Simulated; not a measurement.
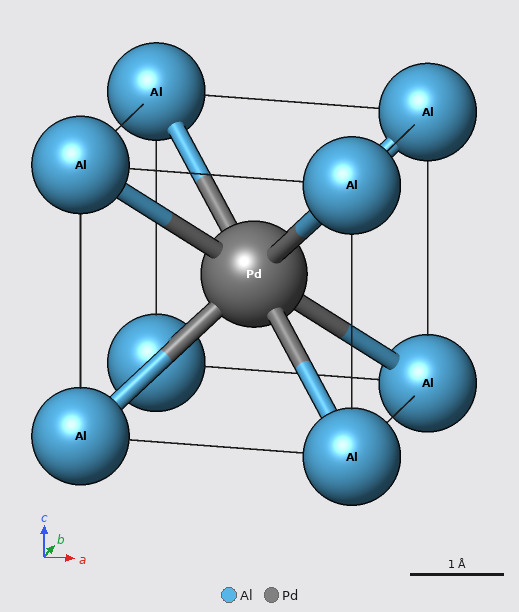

This is a symmetric starting cell of AlPd. The picture is a ball-and-stick view of the cell of the calculation, seen slightly off an axis.

Level of theory: DFT PBEsol, scalar-relativistic, plane waves, PAW. (plane-wave cutoff 420 eV; k-point mesh 14 × 14 × 14; occupations gaussian; smearing width 0.1 eV; no spin polarisation)

The variant: All lengths are scaled by +3.1 % (volume +9.6 %), the atoms keeping their fractional coordinates. No relaxation follows. The starting cell wasn't computed here and needn't be at equilibrium, so pressure and forces aren't due to the change alone.

The input:
```yaml
crystal:
  lattice:
    - [3.1455493487, 0.0, 0.0]
    - [0.0, 3.1455493487, 0.0]
    - [0.0, 0.0, 3.1455493487]
  atoms:
    - { symbol: Al, position: [0.0, 0.0, 0.0] }
    - { symbol: Pd, position: [0.5, 0.5, 0.5] }
basis:
  ecutwfc: 420
kpoints:
  mp_grid: { grid: [14, 14, 14] }
hamiltonian:
  xc: pbesol
scf:
  occupations: { method: gaussian, width: 0.1 }
output:
  forces: true
  stress: true
  eigenvalues: true
  populations: true
```

Q: What is the effect?

A: The pressure is −13.5 GPa (not all of it need come from the change, since the unchanged cell can be under pressure at this level too). All forces vanish by symmetry. Among the bonded contacts that change: Al–Pd 2.642 → 2.724 Å. The space group stays Pm-3m (No. 221).

The changed structure in the same view:

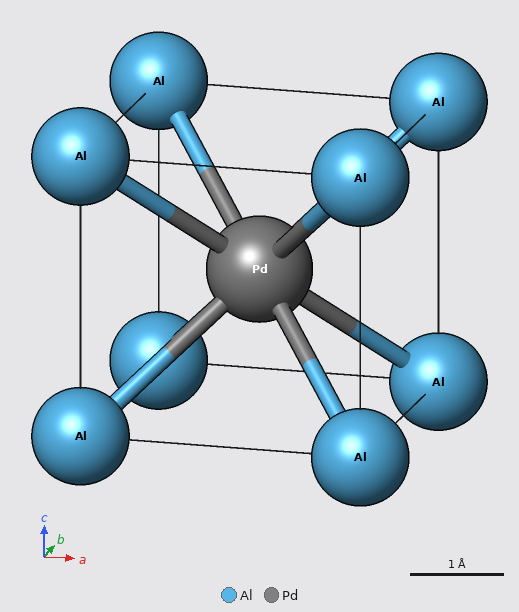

Timing: the PBEsol single point behind this (2 atoms in its input) took 1.9 s (wall time) on one thread (processor not recorded). The program was a development build.
